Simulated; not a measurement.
## Mending a single-point calculation on Mo

System: Mo (Im-3m, 1 atom in the cell, total charge +6).
Method of run 1: DFT, PBEsol, plane waves, PAW, no spin polarisation.

The structure derives from an entry of the Crystallography Open Database. Some settings of this run were made unusual or wrong on purpose. Text and figures count atoms from 1; the logs count them from 0 in places.

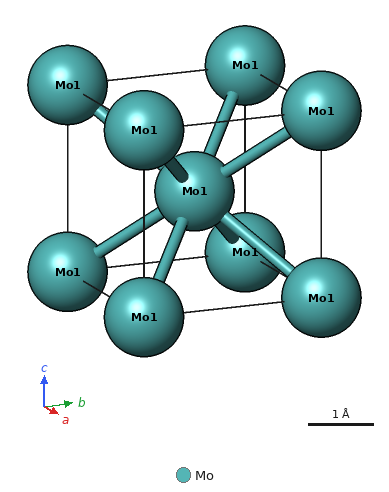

Figure 1. The input geometry (ball-and-stick view of the cell 2 times as large as that of the calculation, set on its symmetry axes, seen slightly off an axis; atoms are numbered from 1 in the order of the input). An atom can appear more than once, as a periodic image. Near neighbours in the periodic cell (some may lie outside the picture): Mo has 8 Mo at 2.57 Å.

The input, run 1:
```yaml
crystal:
  lattice:
    - [-1.4864207557, 1.4864207557, 1.4864207557]
    - [1.4864207557, -1.4864207557, 1.4864207557]
    - [1.4864207557, 1.4864207557, -1.4864207557]
  atoms:
    - { symbol: Mo, position: [0.0, 0.0, 0.0] }
basis:
  ecutwfc: 420
kpoints:
  mp_grid: { grid: [26, 26, 26] }
hamiltonian:
  xc: pbesol
scf:
  occupations: { method: gaussian, width: 0.15 }
  max_iter: 60
output:
  forces: true
  eigenvalues: true
  stress: true
total_charge: 6
```

Launched with:
```bash
dft run input.yaml --threads 2 --pin off --max-ram 5120MiB --backend cpu --events-out ev --progress --plain --runs-dir out
```

Hardware: 2 threads of Arm Neoverse V1, 24 GiB of memory available, shared host.

Output, shortened to warnings, some set-up lines, iterations and results (run 1):
```
Basis set: ecut = 420 eV, 249 PW (Γ), exchange–correlation on 36×36×36 points (8 copies of the dense FFT grid, shifted against one another)
Symmetry: 48 space group operations
k-points: 511 of 17576
Initial density: superposition of atomic densities (neutral atoms scaled as one to the charged cell's electrons: chi_scale 0, normalization atom), corrected by the library's trained network
[...]
SCF iter   1: F=—  HF=-5057.248809 eV  |F-HF|=—  |Δ(HF+E_count)|=         —  Δρ=6.35e-1  dr2=3.98e1  ethr=1.77e-3  ⟨swp⟩=4.9  Hψ=31662  notcnv=0
SCF iter   2: F=—  HF=-5039.228742 eV  |F-HF|=—  |Δ(HF+E_count)|=    1.80e1  Δρ=2.19e-1  dr2=5.41e0  ethr=1.77e-3  ⟨swp⟩=3.8  Hψ=17306  notcnv=0
SCF iter   3: F=—  HF=-5037.416766 eV  |F-HF|=—  |Δ(HF+E_count)|=    1.81e0  Δρ=3.54e-2  dr2=4.70e-2  ethr=1.77e-3  ⟨swp⟩=4.5  Hψ=13752  notcnv=0  defer=1
SCF iter   4: F=—  HF=-5037.467001 eV  |F-HF|=—  |Δ(HF+E_count)|=   5.02e-2  Δρ=4.59e-3  dr2=1.75e-3  ethr=5.87e-4  ⟨swp⟩=3.0  Hψ=9250  notcnv=0  defer=1
SCF iter   5: F=—  HF=-5037.465932 eV  |F-HF|=—  |Δ(HF+E_count)|=   1.07e-3  Δρ=4.71e-4  dr2=5.81e-6  ethr=2.19e-5  ⟨swp⟩=2.0  Hψ=6346  notcnv=0
SCF iter   6: F=—  HF=-5037.465837 eV  |F-HF|=—  |Δ(HF+E_count)|=   9.47e-5  Δρ=3.69e-5  dr2=7.47e-8  ethr=1.25e-9  ⟨swp⟩=5.4  Hψ=30653  notcnv=0
SCF iter   7: F=-5037.465837 eV  HF=-5037.465837 eV  |F-HF|=1.88e-10  |Δ(HF+E_count)|=   4.60e-8  Δρ=2.89e-6  dr2=6.46e-10  ethr=9.34e-10  ⟨swp⟩=2.0  Hψ=14091  notcnv=0
SCF 1 converged in 7 iterations: F = -5037.465837 eV  dr2 = 6.46e-10
SCF converged after 7 iterations
Free energy (F): -5037.465837 eV
Harris-Foulkes:  -5037.465837 eV  (|F-HF|=1.88e-10)
Internal energy: -5037.465837 eV  (E = F + TS)
E sigma→0 (E₀):  -5037.465837 eV
Fermi energy:    5.400478 eV
--- Per-component energies (eV) ---
  E_band       = -148.020895
  E_kinetic    = 293.515515
  E_local      = -639.063531  (includes V_loc(G=0)·N_el)
  E_nonlocal   = 87.434769
  E_hartree    = 181.779902
  E_xc         = -119.236168
  E_vxc        = -145.303022  (∫ρ·V_xc dr)
  E_paw        = -3114.613686  (= ΣΔE_a)
  E_vpaw       = -108.163823  (= ΣTr[D̂ρ^β])
  E_aug_tail   = 0.000022  (compensation charges beyond the density's cutoff)
  E_ewald      = -1727.491959
  E_core_change = 0.209299  (= ΣΔE_core)
  E_smearing   = -0.000000  (= −TS)
  E_closure    = 0.000000  (closes the sum)
  E_deformation_potential = 205.601554  (in the stress; not in F)
  Σ components = -5037.465837   (vs F -5037.465837, Δ=0.00e0)
--- Forces (eV/Å), atoms counted from 1 ---
  atom   1  Mo     0.00000000     0.00000000    -0.00000000
  max |Σ_I F_I| component: 8.22e-32 eV/Å
--- Stress (GPa, compression-positive) ---
      650.984780      -0.000000       0.000000
       -0.000000     650.984780       0.000000
        0.000000       0.000000     650.984780
  P = ⅓ Tr σ = 650.9848 GPa (6509.848 kbar)
```

Diagnose this run and give a change of the input that cures it.

A setting was made wrong on purpose: a charge that the system can't hold (`total_charge`). So large a charge makes the cell unphysical, and its energy depends on the uniform background. The run converged all the same; its numbers are those of the faulty input and shouldn't be used. The cell is charged and computed with a neutralising background, so its energy and pressure depend on the cell and aren't those of a real crystal.

A run of the same system that converges differs from this input as follows (lines with − go, lines with + come):
```diff
-  max_iter: 60
-total_charge: 6
```

Output, shortened to warnings, some set-up lines, iterations and results (run 2):
```
Basis set: ecut = 420 eV, 249 PW (Γ), exchange–correlation on 36×36×36 points (8 copies of the dense FFT grid, shifted against one another)
Symmetry: 48 space group operations
k-points: 511 of 17576
Initial density: superposition of atomic densities (neutral atoms: chi_scale 0, normalization atom), corrected by the library's trained network
[...]
SCF iter   1: F=—  HF=-4897.120180 eV  |F-HF|=—  |Δ(HF+E_count)|=         —  Δρ=7.73e-3  dr2=3.41e-3  ethr=1.77e-3  ⟨swp⟩=5.0  Hψ=32131  notcnv=0
SCF iter   2: F=—  HF=-4897.119380 eV  |F-HF|=—  |Δ(HF+E_count)|=   8.00e-4  Δρ=3.29e-3  dr2=3.17e-4  ethr=2.43e-5  ⟨swp⟩=2.2  Hψ=11613  notcnv=0
SCF iter   3: F=—  HF=-4897.119404 eV  |F-HF|=—  |Δ(HF+E_count)|=   2.35e-5  Δρ=9.53e-4  dr2=2.51e-5  ethr=2.26e-6  ⟨swp⟩=1.0  Hψ=5578  notcnv=0
SCF iter   4: F=—  HF=-4897.119411 eV  |F-HF|=—  |Δ(HF+E_count)|=   6.58e-6  Δρ=4.99e-5  dr2=9.87e-8  ethr=1.79e-7  ⟨swp⟩=1.0  Hψ=5615  notcnv=0
SCF iter   5: F=-4897.119411 eV  HF=-4897.119411 eV  |F-HF|=4.24e-10  |Δ(HF+E_count)|=   7.28e-8  Δρ=3.49e-6  dr2=7.68e-10  ethr=7.05e-10  ⟨swp⟩=2.3  Hψ=7776  notcnv=0
SCF iter   6: F=-4897.119411 eV  HF=-4897.119411 eV  |F-HF|=1.82e-12  |Δ(HF+E_count)|=  9.82e-11  Δρ=5.61e-7  dr2=7.38e-12  ethr=5.49e-12  ⟨swp⟩=1.8  Hψ=17326  notcnv=0
SCF 1 converged in 6 iterations: F = -4897.119411 eV  dr2 = 7.38e-12
SCF converged after 6 iterations
Free energy (F): -4897.119411 eV
Harris-Foulkes:  -4897.119411 eV  (|F-HF|=1.82e-12)
Internal energy: -4897.113585 eV  (E = F + TS)
E sigma→0 (E₀):  -4897.116498 eV
Entropy (-TS):   -0.005826 eV (-5.826 meV/atom)
Fermi energy:    25.617798 eV
--- Per-component energies (eV) ---
  E_band       = 5.153333
  E_kinetic    = 449.908908
  E_local      = -659.448547  (includes V_loc(G=0)·N_el)
  E_nonlocal   = 146.159083
  E_hartree    = 223.778558
  E_xc         = -185.352948
  E_vxc        = -232.395879  (∫ρ·V_xc dr)
  E_paw        = -3144.876015  (= ΣΔE_a)
  E_vpaw       = -146.627382  (= ΣTr[D̂ρ^β])
  E_aug_tail   = 0.000036  (compensation charges beyond the density's cutoff)
  E_ewald      = -1727.491959
  E_core_change = 0.209299  (= ΣΔE_core)
  E_smearing   = -0.005826  (= −TS)
  E_closure    = -0.000000  (closes the sum)
  Σ components = -4897.119411   (vs F -4897.119411, Δ=0.00e0)
--- Forces (eV/Å), atoms counted from 1 ---
  atom   1  Mo     0.00000000    -0.00000000     0.00000000
  max |Σ_I F_I| component: 1.31e-31 eV/Å
--- Stress (GPa, compression-positive) ---
       58.999764      -0.000000       0.000000
       -0.000000      58.999764       0.000000
        0.000000       0.000000      58.999764
  P = ⅓ Tr σ = 58.9998 GPa (589.998 kbar)
```

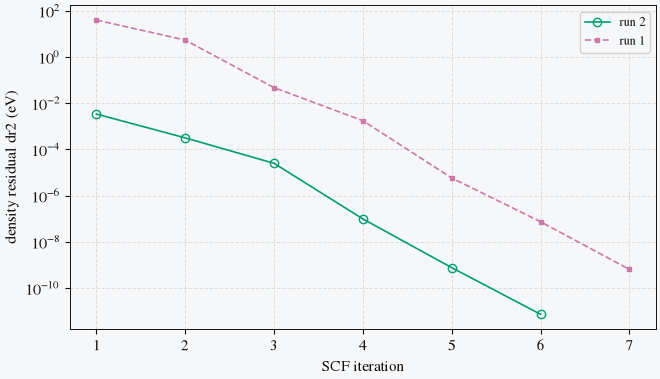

Figure 2. Convergence of the two runs: density residual dr2 against the SCF iteration. Run 2 takes 6 iterations in all, and run 1 takes 7.

The two runs side by side:

| quantity | run 1 | run 2 |
| --- | --- | --- |
| outcome | converged | converged |
| free energy per atom (eV) | −5037.4658 | −4897.1194 |
| energy per atom, smearing taken to zero (eV) | −5037.4658 | −4897.1165 |
| gap on the mesh (eV) | 33.58 | 0.00 |
| pressure (GPa) | 650.98 | 59.00 |
| largest force (eV/Å) | 0.000 | 0.000 |
| SCF iterations | 7 | 6 |
| irreducible k-points | 511 | 511 |
| plane waves at Γ | 249 | 249 |
| wall time (shared host) | 3.2 s | 2.5 s |

The total energies belong to different systems, so their difference says nothing on which is more stable or more accurate. The gap of 33.58 eV on the mesh closes. The pressure goes from 650.98 to 59.00 GPa. A charged cell is computed with a uniform neutralising background, so its energy and pressure depend on the cell and aren't those of a real crystal. The SCF takes 6 iterations against 7.

Notes on run 2: The cell is under a pressure of 59 GPa at this level, so it is not at its volume of zero pressure.
